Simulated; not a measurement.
**W11O24: single-point calculation (part 1 of 2)**

- system: W11O24 (slab, 35 atoms in the cell)
- method: DFT PBEsol, scalar-relativistic, plane waves, PAW, no spin polarisation

The structure derives from an entry of the Crystallography Open Database. It belongs to a series of runs on one base structure; here: (2 1 0) slab cut from the bulk. Figures and captions count atoms from 1; the log counts them from 0 in places.

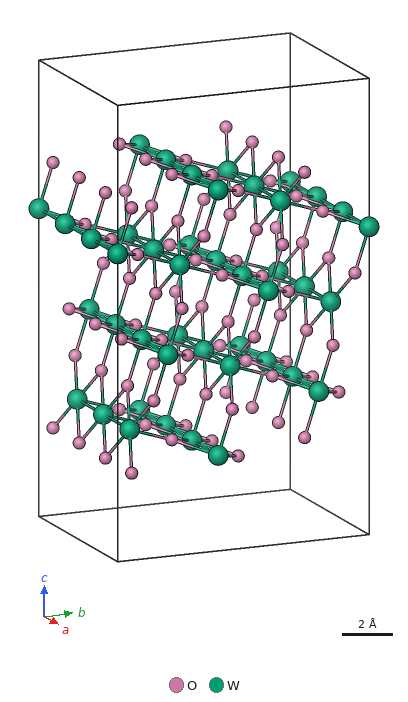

The structure as given in the input (ball-and-stick view of the 3 × 1 repeat of the cell, with the vacuum cut short, seen slightly off an axis). An atom can appear more than once, as a periodic image. Near neighbours in the periodic cell (some may lie outside the picture): O has 2 W at 2.04 Å; W has 5 O at 1.96 to 2.04 Å and 2 W at 2.67 Å; O has 1 W at 1.96 Å; O has 3 W at 1.96 to 2.04 Å; W has 6 O at 1.96 to 2.04 Å and 2 W at 2.67 Å.

### Key numbers

| quantity | value |
| --- | --- |
| outcome | converged |
| electrons treated | 298 |
| free energy | −126279.4763 eV |
| work function, top face | 6.06 eV |
| work function, bottom face | 6.06 eV |
| Fermi energy | 3.227 eV |
| gap on the k-point mesh | none (metallic) |
| work function (upper face) | 6.06 eV |
| largest force (length of the vector) | 9.012 eV/Å |
| hardware | 4 threads of Intel Xeon @ 2.90GHz (Ice Lake), 32 GiB of memory available, shared host |
| wall time | 73 s (CPU time 4.8 min) |
| peak memory | 3.6 GiB |

### Notes

Warnings of the run: the exchange-correlation potential is rough where the density is thin. Spin–orbit coupling is left out, which matters for W.

### Input
```yaml
crystal:
  lattice:
    - [2.6697137333, 0.0, 0.0]
    - [0.0, 11.0800856496, 0.0]
    - [0.0, 0.0, 27.0537283352]
  atoms:
    - { symbol: O, position: [0.5, 0.531809814, 0.2772261149] }
    - { symbol: O, position: [0.0, 0.0560633953, 0.2821927457] }
    - { symbol: W, position: [0.0, 0.4, 0.2952207268] }
    - { symbol: O, position: [0.0, 0.7439366047, 0.308248708] }
    - { symbol: O, position: [0.5, 0.268190186, 0.3132153388] }
    - { symbol: W, position: [0.5, 0.1, 0.3361765815] }
    - { symbol: O, position: [0.5, 0.931809814, 0.3591378242] }
    - { symbol: O, position: [0.0, 0.4560633953, 0.3641044549] }
    - { symbol: W, position: [0.0, 0.8, 0.3771324361] }
    - { symbol: O, position: [0.0, 0.1439366047, 0.3901604173] }
    - { symbol: O, position: [0.5, 0.668190186, 0.395127048] }
    - { symbol: W, position: [0.5, 0.5, 0.4180882907] }
    - { symbol: O, position: [0.5, 0.331809814, 0.4410495334] }
    - { symbol: O, position: [0.0, 0.8560633953, 0.4460161642] }
    - { symbol: W, position: [0.0, 0.2, 0.4590441454] }
    - { symbol: O, position: [0.0, 0.5439366047, 0.4720721265] }
    - { symbol: O, position: [0.5, 0.068190186, 0.4770387573] }
    - { symbol: W, position: [0.5, 0.9, 0.5] }
    - { symbol: O, position: [0.5, 0.731809814, 0.5229612427] }
    - { symbol: O, position: [0.0, 0.2560633953, 0.5279278735] }
    - { symbol: W, position: [0.0, 0.6, 0.5409558546] }
    - { symbol: O, position: [0.0, 0.9439366047, 0.5539838358] }
    - { symbol: O, position: [0.5, 0.468190186, 0.5589504666] }
    - { symbol: W, position: [0.5, 0.3, 0.5819117093] }
    - { symbol: O, position: [0.5, 0.131809814, 0.604872952] }
    - { symbol: O, position: [0.0, 0.6560633953, 0.6098395827] }
    - { symbol: W, position: [0.0, 0.0, 0.6228675639] }
    - { symbol: O, position: [0.0, 0.3439366047, 0.6358955451] }
    - { symbol: O, position: [0.5, 0.868190186, 0.6408621758] }
    - { symbol: W, position: [0.5, 0.7, 0.6638234185] }
    - { symbol: O, position: [0.5, 0.531809814, 0.6867846612] }
    - { symbol: O, position: [0.0, 0.0560633953, 0.691751292] }
    - { symbol: W, position: [0.0, 0.4, 0.7047792732] }
    - { symbol: O, position: [0.0, 0.7439366047, 0.7178072543] }
    - { symbol: O, position: [0.5, 0.268190186, 0.7227738851] }
basis:
  ecutwfc: 420
kpoints:
  mp_grid: { grid: [13, 3, 1] }
hamiltonian:
  xc: pbesol
scf:
  occupations: { method: gaussian, width: 0.1 }
output:
  forces: true
  stress: true
  eigenvalues: true
  write_density: true
  write_potential: true
  elf: true
  volumetric_format: npy
efield:
  axis: 3
  dipole_correction: true
  ramp_width: 0.04
```

Command:
```bash
dft run input.yaml --threads 4 --pin off --max-ram 10240MiB --backend cpu --events-out ev --progress --plain --runs-dir out
```

### Output
```
Engine: dft, x86_64-unknown-linux-gnu
Pseudopotentials: kind: paw
Pseudopotential: O, paw, valence charge 6, recommended cutoff 420 eV (normal), O.paw
Pseudopotential: W, paw, valence charge 14, recommended cutoff 420 eV (normal), W.paw
Functional definition: PBEsol
  exchange = pbesol_x
  correlation = pbesol_c
Crystal: 35 atoms, lattice volume = 800.267 Å³
Basis set: ecut = 420 eV, 15751 PW (Γ), exchange–correlation on 36×150×384 points (8 copies of the dense FFT grid, shifted against one another)
Bands: 184, of which v1, the nominal top of the filled ones, is band 149 counted from 1 (148 counted from 0)
Symmetry: 2 space group operations
k-points: 14 of 39 (time reversal used)
Non-local potential: O, projectors of the file, l = 0: 2, l = 1: 2, l = 2: 1
Non-local potential: W, projectors of the file, l = 0: 3, l = 1: 2, l = 2: 2, l = 3: 1
PAW form: soft (Blöchl's): semilocal exchange-correlation on the pseudo side does not see the compensation charge
PAW frozen core: O, regenerated for the run's functional, and the local potential with it (the file was generated under x = pbe(κ = 0.804, μ = 0.2195149727645171), c = pbe(β = 0.06672455060314922))
PAW frozen core: W, regenerated for the run's functional, and the local potential with it (the file was generated under x = pbe(κ = 0.804, μ = 0.2195149727645171), c = pbe(β = 0.06672455060314922))
PAW one-centre angular grid: O, 110 points (default); XC on 64 Gauss nodes
PAW one-centre angular grid: W, 590 points (default); XC on 64 Gauss nodes
Initial density: superposition of atomic densities (neutral atoms: chi_scale 0, normalization atom), corrected by the library's trained network
Initial wavefunctions: pseudopotential atomic-orbital guess
Functional: x = pbesol(κ = 0.804, μ = 0.12345679012345678), c = pbesol(β = 0.046)
SCF iter   1: F=—  HF=-126280.288009 eV  |F-HF|=—  |Δ(HF+E_count)|=         —  Δρ=1.93e-2  dr2=1.45e1  ethr=1.77e-3  p=0.000 e·Å  D=2.32e-13 V/Å  ΔV_dip=-0.00 eV  dr2_dipole=2.15e-7  V_vac-E_F(+/−)=6.42/6.42 eV  ⟨swp⟩=7.6  Hψ=12350  notcnv=0  defer=61
efield: sawtooth ramp at fractional position 0.9800 (placed from the atoms, in the widest stretch of the axis that holds none; the zero of the levels goes with the place), width 0.0400; the density the first Hamiltonian is built on has a dipole p = 0.000 e·Å; the dipole correction subtracts the counter field D = 2.32e-13 V/Å, which shifts the + side's vacuum level by -0.00 eV against the − side's; the planar-averaged density in the ramp window peaks in size at 1.2e-6 e/Å³
preconditioner: auto → LDOS  [metal: Δε(μ)=0.016 eV  Ē_g=10.633 eV  σ=0.100 eV  W_gap=0.09  n_scr=122 (ndim 8)  ℏωp=19.0 eV  f_vac=0.494  D(μ)=10.07/eV (n_scr^D=56)  β→1.0]
SCF iter   2: F=—  HF=-126280.201072 eV  |F-HF|=—  |Δ(HF+E_count)|=   8.69e-2  Δρ=2.16e-2  dr2=9.30e0  ethr=1.77e-3  p=0.000 e·Å  D=1.06e-5 V/Å  ΔV_dip=-0.00 eV  dr2_dipole=3.04e-6  V_vac-E_F(+/−)=5.97/5.97 eV  ⟨swp⟩=2.0  Hψ=4269  notcnv=0  defer=360
SCF iter   3: F=—  HF=-126279.480845 eV  |F-HF|=—  |Δ(HF+E_count)|=   7.20e-1  Δρ=2.98e-3  dr2=1.94e-1  ethr=1.77e-3  p=-0.000 e·Å  D=-6.38e-7 V/Å  ΔV_dip=0.00 eV  dr2_dipole=1.05e-7  V_vac-E_F(+/−)=6.13/6.13 eV  ⟨swp⟩=2.2  Hψ=3408  notcnv=0  defer=358
SCF iter   4: F=—  HF=-126279.477763 eV  |F-HF|=—  |Δ(HF+E_count)|=   3.08e-3  Δρ=1.44e-3  dr2=3.20e-2  ethr=6.51e-5  p=-0.000 e·Å  D=-1.40e-6 V/Å  ΔV_dip=0.00 eV  dr2_dipole=6.58e-9  V_vac-E_F(+/−)=6.07/6.07 eV  ⟨swp⟩=2.0  Hψ=3983  notcnv=0  defer=346
SCF iter   5: F=—  HF=-126279.476490 eV  |F-HF|=—  |Δ(HF+E_count)|=   1.27e-3  Δρ=3.88e-4  dr2=5.02e-3  ethr=1.07e-5  p=-0.000 e·Å  D=-7.42e-7 V/Å  ΔV_dip=0.00 eV  dr2_dipole=1.01e-8  V_vac-E_F(+/−)=6.06/6.06 eV  ⟨swp⟩=1.9  Hψ=3241  notcnv=0  defer=346
SCF iter   6: F=—  HF=-126279.477166 eV  |F-HF|=—  |Δ(HF+E_count)|=   6.76e-4  Δρ=1.99e-4  dr2=3.24e-4  ethr=1.69e-6  p=0.000 e·Å  D=1.04e-7 V/Å  ΔV_dip=-0.00 eV  dr2_dipole=2.56e-10  V_vac-E_F(+/−)=6.06/6.06 eV  ⟨swp⟩=2.1  Hψ=3051  notcnv=0  defer=346
SCF iter   7: F=—  HF=-126279.477228 eV  |F-HF|=—  |Δ(HF+E_count)|=   6.26e-5  Δρ=5.07e-5  dr2=2.05e-5  ethr=1.09e-7  p=0.000 e·Å  D=8.72e-8 V/Å  ΔV_dip=-0.00 eV  dr2_dipole=7.90e-13  V_vac-E_F(+/−)=6.06/6.06 eV  ⟨swp⟩=2.2  Hψ=3818  notcnv=0  defer=346
SCF iter   8: F=—  HF=-126279.476273 eV  |F-HF|=—  |Δ(HF+E_count)|=   9.55e-4  Δρ=1.96e-5  dr2=4.08e-6  ethr=6.88e-9  p=0.000 e·Å  D=2.19e-8 V/Å  ΔV_dip=-0.00 eV  dr2_dipole=3.20e-12  V_vac-E_F(+/−)=6.06/6.06 eV  ⟨swp⟩=3.0  Hψ=4512  notcnv=0  defer=346
SCF iter   9: F=—  HF=-126279.476276 eV  |F-HF|=—  |Δ(HF+E_count)|=   3.02e-6  Δρ=7.07e-6  dr2=8.26e-7  ethr=1.37e-9  p=0.000 e·Å  D=1.11e-8 V/Å  ΔV_dip=-0.00 eV  dr2_dipole=1.12e-13  V_vac-E_F(+/−)=6.06/6.06 eV  ⟨swp⟩=2.1  Hψ=3640  notcnv=0  defer=346
SCF iter  10: F=-126279.476276 eV  HF=-126279.476276 eV  |F-HF|=4.24e-7  |Δ(HF+E_count)|=   3.20e-7  Δρ=2.35e-6  dr2=4.12e-8  ethr=3.36e-11  p=0.000 e·Å  D=7.78e-9 V/Å  ΔV_dip=-0.00 eV  dr2_dipole=1.06e-12  V_vac-E_F(+/−)=6.06/6.06 eV  ⟨swp⟩=21.3  Hψ=26651  notcnv=0
SCF 1 converged in 10 iterations: F = -126279.476276 eV  dr2 = 4.12e-8
  greatest PAW one-centre occupation: 1.000 electrons in one spin orbital (limit 2), on the W atom at site 29 (counted from 0), in its partial waves of l = 0
```

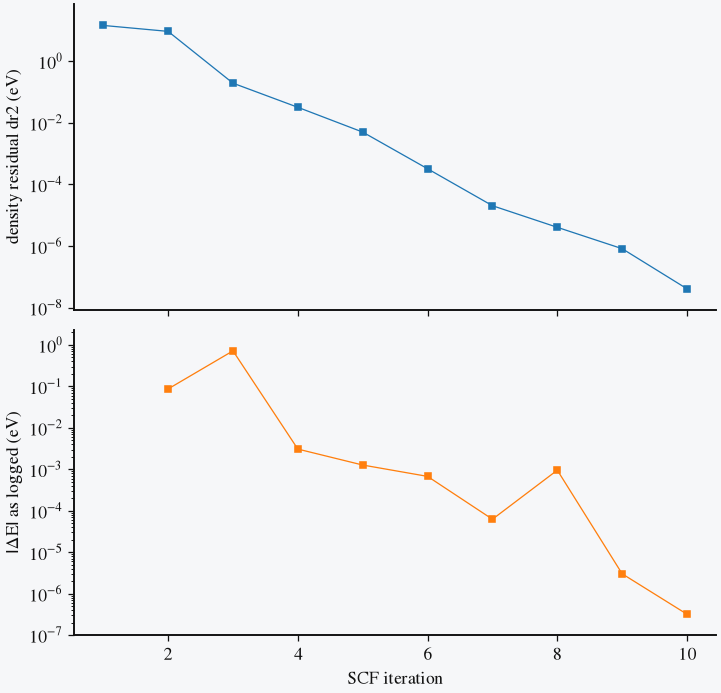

Convergence of the self-consistent field: density residual dr2 and size of the energy change against the SCF iteration. The residual falls at every step.

```
WARN: The output density's exchange-correlation potential varies sharply where the density is thin. Do not read a vacuum level from v_tot or v_xc, or from such a field of the output density. On a cell that repeats whose density bears no net charge and no dipole along the vacuum's axis use v_es (v_loc + v_h of the components); under efield.dipole_correction with no amplitude use v_es + v_field, which holds any external_charges[].barrier, or the levels of the report's work_function block, which leave it out; under a non-zero efield.amplitude the vacuum is tilted and has no level; on a cell that repeats and bears such a dipole with no correction it is tilted too, and efield.dipole_correction with no amplitude gives each side of its ramp a level where efield: is served; in a cell that repeats whose density bears a net charge (total_charge, or a fill off its count) it is curved and has none; of a slab under crystal.periodic whose density bears no net charge use v_es, which has a level on each side, short of where the two are joined; of another it falls or rises all the way out and has none; of a slab beside external_charges read slab_vacuum_level instead, which it has where they leave it neutral. The grid or the basis barely resolves most such structure, and the values can differ between equally converged runs; as a rule a tighter scf.convergence.dr2_threshold does not remove it. Where the density itself ripples (under the LDA too) a higher basis.ecutwfc lessens it. The files hold the spikes' plane waves up to the density's cutoff. Files: v_tot_of_output_density and the like, and their columns of v_z.tsv (output.write_potential); v_xc_of_output_density and the like, and their columns of v_comp_z.tsv (output.write_potential_components). Measured: with its Gaussian average of σ = 0.25 Å subtracted twice, the exchange-correlation potential is over 0.1 eV at 2305 of the grid points where the equally averaged density (valence and model cores) is under 1e-3 e/Å³, and 0.277 eV at the most among them, at an averaged density of 5.9e-8 e/Å³. The input density's (outcome.potential() and, of a run that writes arrays, v_tot and v_xc) is over 0.1 eV, so measured, at 1663 points of its own thin density, 0.271 eV at the most. See output.write_potential in the manual, Limitations
SCF converged after 10 iterations
Free energy (F): -126279.476276 eV
Harris-Foulkes:  -126279.476276 eV  (|F-HF|=4.24e-7)
Internal energy: -126279.408547 eV  (E = F + TS)
E sigma→0 (E₀):  -126279.442412 eV
Entropy (-TS):   -0.067730 eV (-1.935 meV/atom)
Fermi energy:    3.226924 eV
Dipole field:    D = -0.000001 V/Å  (p = -0.000003 e·Å, saw-weighted, corrected)
Work function:   Φ+ = 6.0555 eV   Φ− = 6.0555 eV
Levels:          The Fermi level and band energies are counted from a zero that moves with the ramp; work functions are not
--- Per-component energies (eV) ---
  E_band       = -5031.699545
  E_kinetic    = 9115.939975
  E_local      = -362886.580288  (includes V_loc(G=0)·N_el)
  E_nonlocal   = 1185.351049
  E_hartree    = 177316.589626
  E_xc         = -4639.880967
  E_vxc        = -4834.015361  (∫ρ·V_xc dr)
  E_paw        = -96445.335168  (= ΣΔE_a)
  E_vpaw       = -2245.660603  (= ΣTr[D̂ρ^β])
  E_aug_tail   = 0.057616  (compensation charges beyond the density's cutoff)
  E_efield     = 0.000000  (sawtooth field / dipole correction)
  E_vefield    = 0.000000  (∫n·V_field dr)
  E_ewald      = 150071.162986
  E_core_change = 3.286624  (= ΣΔE_core)
  E_smearing   = -0.067730  (= −TS)
  E_closure    = -0.000000  (closes the sum)
  Σ components = -126279.476276   (vs F -126279.476276, Δ=0.00e0)
--- Forces (eV/Å), atoms counted from 1 ---
  atom   1  O     -0.00000000    -3.67353010     0.36815854
  atom   2  O      0.00000000     1.38265669     3.50985734
  atom   3  W      0.00000000     4.60482089     1.05784440
  atom   4  O      0.00000000     2.09267228     6.17847996
  atom   5  O     -0.00000000    -0.13547505    -0.10770590
  atom   6  W     -0.00000000    -2.17697650    -4.17937835
  atom   7  O      0.00000000     0.40374370     1.04933620
  atom   8  O     -0.00000000    -0.64123623    -0.83417558
  atom   9  W     -0.00000000    -2.40123572    -8.68649098
  atom  10  O      0.00000000     0.15808533     0.19419609
  atom  11  O      0.00000000    -0.22425609     0.87319713
  atom  12  W      0.00000000     0.36642131    -0.31148335
  atom  13  O      0.00000000     0.07738585    -0.08264269
  atom  14  O      0.00000000     0.31207209     0.98681612
  atom  15  W     -0.00000000    -0.06097499    -0.00651778
  atom  16  O     -0.00000000    -0.16802594    -0.25988930
  atom  17  O     -0.00000000    -0.06943775    -0.03072756
  atom  18  W     -0.00000000    -0.00000008    -0.00000016
  atom  19  O      0.00000000     0.06943741     0.03072772
  atom  20  O      0.00000000     0.16802602     0.25988938
  atom  21  W      0.00000000     0.06097512     0.00651804
  atom  22  O     -0.00000000    -0.31207176    -0.98681568
  atom  23  O      0.00000000    -0.07738588     0.08264304
  atom  24  W     -0.00000000    -0.36642148     0.31148284
  atom  25  O     -0.00000000     0.22425620    -0.87319705
  atom  26  O     -0.00000000    -0.15808508    -0.19419614
  atom  27  W      0.00000000     2.40123590     8.68649091
  atom  28  O      0.00000000     0.64123638     0.83417578
  atom  29  O     -0.00000000    -0.40374349    -1.04933619
  atom  30  W      0.00000000     2.17697623     4.17937830
  atom  31  O      0.00000000     0.13547556     0.10770578
  atom  32  O     -0.00000000    -2.09267254    -6.17847997
  atom  33  W     -0.00000000    -4.60482035    -1.05784438
  atom  34  O     -0.00000000    -1.38265704    -3.50985709
  atom  35  O      0.00000000     3.67353009    -0.36815848
  max |Σ_I F_I| component: 1.01e-6 eV/Å
--- Stress (GPa, compression-positive) ---
        2.074048      -0.000000      -0.000000
       -0.000000      -3.153517      -1.693789
       -0.000000      -1.693789      -6.909240
  P = ⅓ Tr σ = -2.6629 GPa (-26.629 kbar)
--- Band table (eV; the first three rows and the last of 14) ---
```
